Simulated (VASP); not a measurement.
# Dy: 5 runs along one coordinate

System: Dy (2 atoms in the cell).
Method: Kohn-Sham DFT of a periodic cell, PBE, VASP PAW PBE potentials, recommended, spin-polarised (VASP 6.6.1).

The 5 runs differ only in the geometry, by an even scaling of the cell at fixed fractional positions. The structure derives from an entry of the Crystallography Open Database.

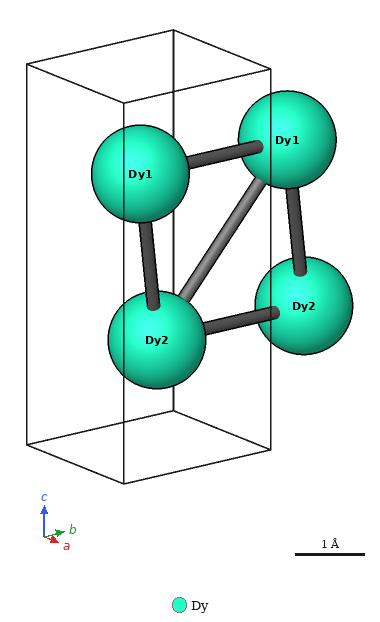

Figure 1. The structure of run 3 (ball-and-stick view of the cell of the calculation, repeated 1 × 2 × 1, seen slightly off an axis; atoms are numbered from 1 in the order of the input).

**INCAR of run 3**
```
ALGO = Normal
EDIFF = 1E-7
ENCUT = 520
GGA = PE
ISIF = 2
ISMEAR = -1
ISPIN = 2
LASPH = True
LCHARG = False
LMAXMIX = 6
LORBIT = 11
LREAL = False
LWAVE = False
MAGMOM = 5 5
NBANDS = 31
NELM = 100
PREC = Accurate
SIGMA = 0.05
```

**KPOINTS of run 3**
```
k-points
0
Gamma
  9 9 5
```

**POSCAR of run 3**
```
Dy
1.0
    3.5662033008      0.0000000000      0.0000000000
   -1.7831016504      3.0884226535      0.0000000000
    0.0000000000      0.0000000000      5.6095961734
Dy
2
Direct
    0.6666666667      0.3333333333      0.7500000000
    0.3333333333      0.6666666667      0.2500000000
```

Command:
```bash
cat potpaw_PBE.64/Dy/POTCAR > POTCAR
mpirun -np 1 vasp_std > vasp.out
```

Lattice vectors (Å) and fractional positions of run 3:
```
   3.566203    0.000000    0.000000
  -1.783102    3.088423    0.000000
   0.000000    0.000000    5.609596
Dy  0.666667  0.333333  0.750000
Dy  0.333333  0.666667  0.250000
```

Run 2 has the same physical settings and fractional positions; its lattice vectors (Å) are:
```
   3.541776    0.000000    0.000000
  -1.770888    3.067268    0.000000
   0.000000    0.000000    5.571173
```

**Results, with one run withheld**

| run | volume per atom (Å³) | free energy per atom, from the lowest run given (meV) | pressure (GPa) |
| --- | --- | --- | --- |
| 1 | 29.631 | 41.22 | 4.00 |
| 2 | 30.261 | ? | ? |
| 3 | 30.892 | 15.28 | 2.49 |
| 4 | 31.522 | 6.44 | 1.86 |
| 5 | 32.153 | 0.00 | 1.28 |

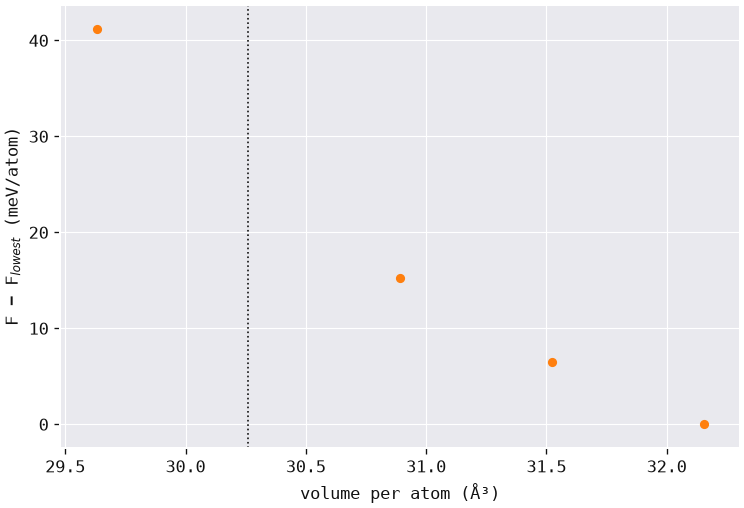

Figure 2. Free energy per atom of the runs given; the dotted line marks run 2.

Fit the runs given and predict run 2.

A quadratic polynomial in V^(−2/3) (the Birch–Murnaghan form), fitted to the 4 runs given, misses them by under 0.01 meV per atom. With x = V^(−2/3) − 0.10128 Å⁻², it reads F = 13.199 + 6981.2 x + 6.0498e+05 x² (meV per atom). At run 2 it gives 26.80 meV per atom, and the run itself gives 26.79. The slope of the fit gives a pressure −dF/dV of 3.28 GPa there, and the run prints 3.19 GPa. The two needn't agree exactly: the fit is approximate, and the printed stress carries an error of its own. The fit has no minimum inside this range.

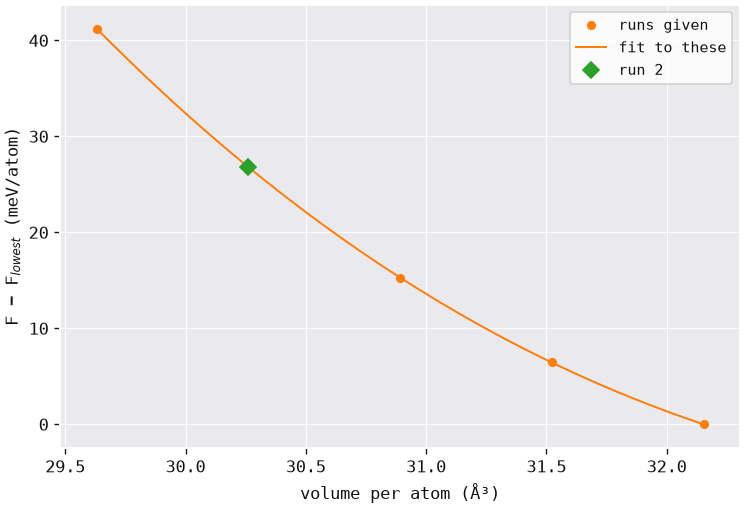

Figure 3. The fit and the withheld run.

**OSZICAR and lines of OUTCAR (run 2)**
```
N       E                     dE             d eps       ncg     rms          rms(c)
DAV:   1     0.252754221275E+03    0.25275E+03   -0.13133E+04  6412   0.670E+03
DAV:   2     0.399054876699E+02   -0.21285E+03   -0.19437E+03  6435   0.479E+02
DAV:   3    -0.612573375045E+01   -0.46031E+02   -0.42486E+02  7490   0.161E+02
DAV:   4    -0.133137519347E+02   -0.71880E+01   -0.70542E+01  8785   0.549E+01
DAV:   5    -0.141730984540E+02   -0.85935E+00   -0.85383E+00  8616   0.187E+01    0.356E+01
DAV:   6    -0.408667697446E+02   -0.26694E+02   -0.14236E+02  5145   0.337E+02    0.290E+02
DAV:   7    -0.364680784377E+02    0.43987E+01   -0.60151E+00  7365   0.248E+01    0.289E+02
[...]
DAV:  30    -0.157150759138E+02    0.72736E-04   -0.38349E-05  8216   0.149E-01    0.492E+00
DAV:  31    -0.157149948449E+02    0.81069E-04   -0.68419E-05  6978   0.198E-01    0.272E+00
DAV:  32    -0.157150302585E+02   -0.35414E-04   -0.23150E-05  8216   0.132E-01    0.152E+00
DAV:  33    -0.157149956787E+02    0.34580E-04   -0.25363E-05  7205   0.119E-01    0.954E-01
DAV:  34    -0.157149845923E+02    0.11086E-04   -0.10161E-05  8233   0.776E-02    0.435E-01
DAV:  35    -0.157149820670E+02    0.25252E-05   -0.36083E-06  8660   0.439E-02    0.244E-01
DAV:  36    -0.157149819446E+02    0.12240E-06   -0.15756E-06  7040   0.200E-02    0.630E-02
DAV:  37    -0.157149820482E+02   -0.10359E-06   -0.65963E-07  6075   0.117E-02    0.196E-02
DAV:  38    -0.157149819853E+02    0.62930E-07   -0.47281E-07  5695   0.155E-02
   1 F= -.15714982E+02 E0= -.15664432E+02  d E =-.101101E+00  mag=     9.6068
[... from OUTCAR:]
  free energy    TOTEN  =       -15.71498199 eV
  energy without entropy =      -15.61388118  energy(sigma->0) =      -15.66443158
 E-fermi :   2.9431     XC(G=0): -10.3424     alpha+bet : -9.7180
  free  energy   TOTEN  =       -15.7149819853 eV
  energy  without entropy=      -15.6138811814  energy(sigma->0) =      -15.66443158
```

Wall time of the runs with 2 atoms in the input: PBE single point, 7.9 min; PBE equation of state (4 runs), 6.4 to 11 min each. They ran on one MPI rank of Intel Xeon Platinum 8488C (Sapphire Rapids). Each time covers all that its run computed. The hosts were shared with other jobs.
